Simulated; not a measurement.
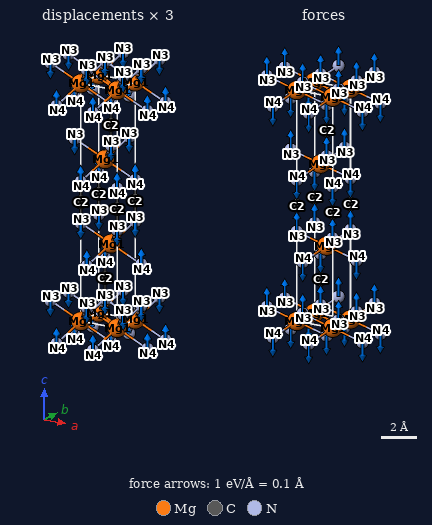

Left: crystalline MgCN2 (set up in R-3m) in its unrelaxed database cell, with blue arrows for the displacements applied to it (without the part that the change of the cell carries along). Right: the displaced structure with the computed forces. Besides, the cell is strained by −2.9 % along c and −1.4 % across it (volume −5.5 %). Style: ball-and-stick. Shown: the conventional cell (3 times the calculation's cell), slightly off an axis. Lengths and directions refer to the drawn axes.

Theory: DFT PBEsol, scalar-relativistic, plane waves, PAW. Set-up: plane-wave cutoff 420 eV; k-point mesh 9 × 9 × 9; occupations gaussian; smearing width 0.02 eV; no spin polarisation.

### Describe the distortion and the response.

The N atoms are displaced by 0.34 Å relative to the cell: N4 0.34 Å along +c. No relaxation follows. The energy rises by 1336 meV per atom. The pressure goes from 0.9 to −8.1 GPa. The principal stresses (compression positive) are −87.1 GPa along c and 31.5 GPa across it. The largest forces, 12 eV/Å, act on N3 and N4; on N3 it points along +c. The forces point straight back along the displacements (cosine −1.00). The gap on the k-mesh: 3.80 eV before, 1.26 eV after. Some distances before and after: C–N 1.225 → 1.533 Å, Mg–N 2.197 → 2.005 Å. The space group stays R-3m (No. 166).

Of two timed runs behind this (PBEsol single point; inputs of 4 atoms), the shorter took 5 s of wall time and the longer 8.6 s, on one thread (processor not recorded). Launch command: `dft run input.yaml --threads 1 --pin off --max-ram 1331MiB --backend cpu --events-out ev --progress --plain --runs-dir out`. The program was a development build.
